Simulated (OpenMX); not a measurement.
**A series of single points on K2Se**

System: K2Se (3 atoms in the cell).
Method: Kohn-Sham DFT of a periodic cell, PBE, OpenMX 2013 PBE set, no spin polarisation (OpenMX 3.8.5).

The 7 runs differ only in the geometry, by an even scaling of the cell at fixed fractional positions. The structure derives from an entry of the Crystallography Open Database.

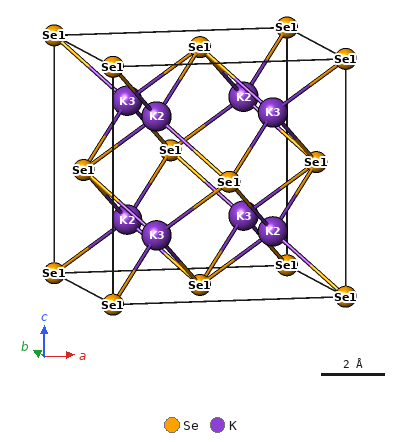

Figure 1. The structure of run 4 (ball-and-stick view of the cell 4 times as large as that of the calculation, set on its symmetry axes, seen slightly off an axis; atoms are numbered from 1 in the order of the input).

### Input of run 4
```
System.CurrrentDirectory             ./
System.Name                          K2Se
DATA.PATH                            ./DFT_DATA13
level.of.stdout                      1
level.of.fileout                     0
Species.Number                       2
<Definition.of.Atomic.Species
  Se  Se7.0-s3p2d2           Se_PBE13
  K   K10.0-s3p2d1           K_PBE13
Definition.of.Atomic.Species>

Atoms.Number                         3
Atoms.SpeciesAndCoordinates.Unit     FRAC
<Atoms.SpeciesAndCoordinates
    1  Se    0.0000000000    0.0000000000    0.0000000000   3.000  3.000
    2  K     0.7500000000    0.7500000000    0.7500000000   4.500  4.500
    3  K     0.2500000000    0.2500000000    0.2500000000   4.500  4.500
Atoms.SpeciesAndCoordinates>

Atoms.UnitVectors.Unit               Ang
<Atoms.UnitVectors
     0.0000000000    3.8380000000    3.8380000000
     3.8380000000    0.0000000000    3.8380000000
     3.8380000000    3.8380000000    0.0000000000
Atoms.UnitVectors>

scf.XcType                           GGA-PBE
scf.SpinPolarization                 off
scf.ElectronicTemperature            580.226
scf.energycutoff                     300.0
scf.maxIter                          100
scf.EigenvalueSolver                 band
scf.Kgrid                            7 7 7
scf.Mixing.Type                      rmm-diisk
scf.Init.Mixing.Weight               0.05
scf.Min.Mixing.Weight                0.001
scf.Max.Mixing.Weight                0.3
scf.Mixing.History                   25
scf.Mixing.StartPulay                8
scf.criterion                        1.0e-8
scf.stress.tensor                    on
MD.Type                              nomd
```

Command:
```bash
openmx K2Se.dat -nt 1 > K2Se.std
```

Run 6 has the same physical settings and fractional positions; its lattice vectors (Å) are:
```
   0.000000    3.888506    3.888506
   3.888506    0.000000    3.888506
   3.888506    3.888506    0.000000
```

### Results, with one run withheld

| run | volume per atom (Å³) | free energy per atom, from the lowest run given (meV) | gap on the mesh (eV) |
| --- | --- | --- | --- |
| 1 | 35.428 | 19.07 | 2.55 |
| 2 | 36.182 | 11.16 | 2.49 |
| 3 | 36.936 | 5.50 | 2.44 |
| 4 | 37.690 | 1.95 | 2.38 |
| 5 | 38.444 | 0.00 | 2.33 |
| 6 | 39.197 | ? | ? |
| 7 | 39.951 | 0.90 | 2.23 |

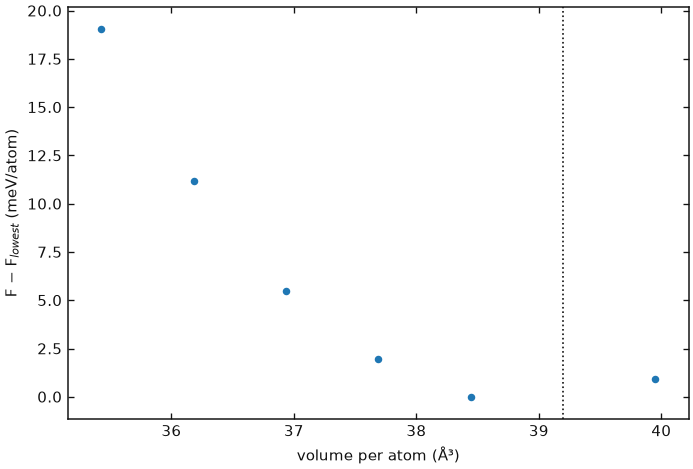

Figure 2. Free energy per atom of the runs given; the dotted line marks run 6.

Estimate the energy of run 6 from the others.

A cubic polynomial in V^(−2/3) (the Birch–Murnaghan form), fitted to the 6 runs given, misses them by at most 0.06 meV per atom. With x = V^(−2/3) − 0.08943 Å⁻², it reads F = 3.1042 + 2852.7 x + 6.0499e+05 x² + 3.7166e+06 x³ (meV per atom). At run 6 it gives −0.24 meV per atom, and the run itself gives −0.23. The fit has its minimum at 38.957 Å³ per atom, where V d²F/dV² gives 16 GPa: the bulk modulus at this level, since symmetry fixes the shape and the positions. The gap on the mesh goes, without turning, from 2.55 eV in run 1 to 2.23 eV in run 7; run 6 has 2.28 eV. These are gaps of this functional on this mesh, which can miss the band edges; they aren't the measured gap.

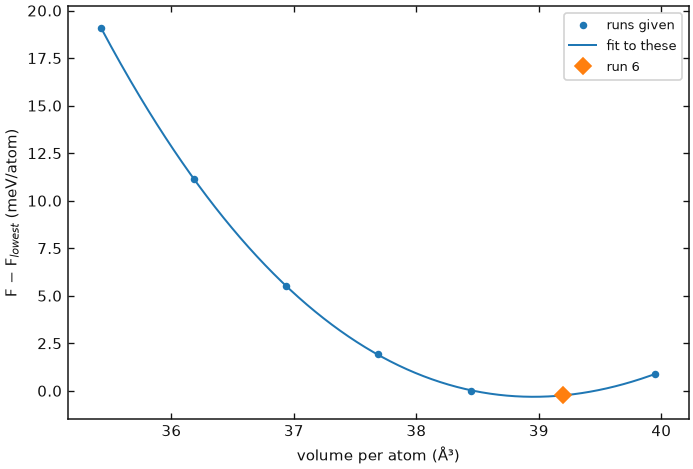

Figure 3. The fit and the withheld run.

### Some lines of the output (run 6)
```
[...]
  Cell_Volume =    793.550835977587 (Bohr^3)
        Total energy (Hartree) at MD = 1
   kloop=0
   kloop=1
   kloop=171
```

Notes: With a small basis of atomic orbitals these values can differ much from converged plane-wave results.

Timing: 7 timed runs behind this (PBE single point; inputs of 3 atoms) needed 97 s to 1.9 min of wall time each (median 1.7 min), on one thread of Arm Neoverse V1. The hosts were shared with other jobs, which can slow a run.
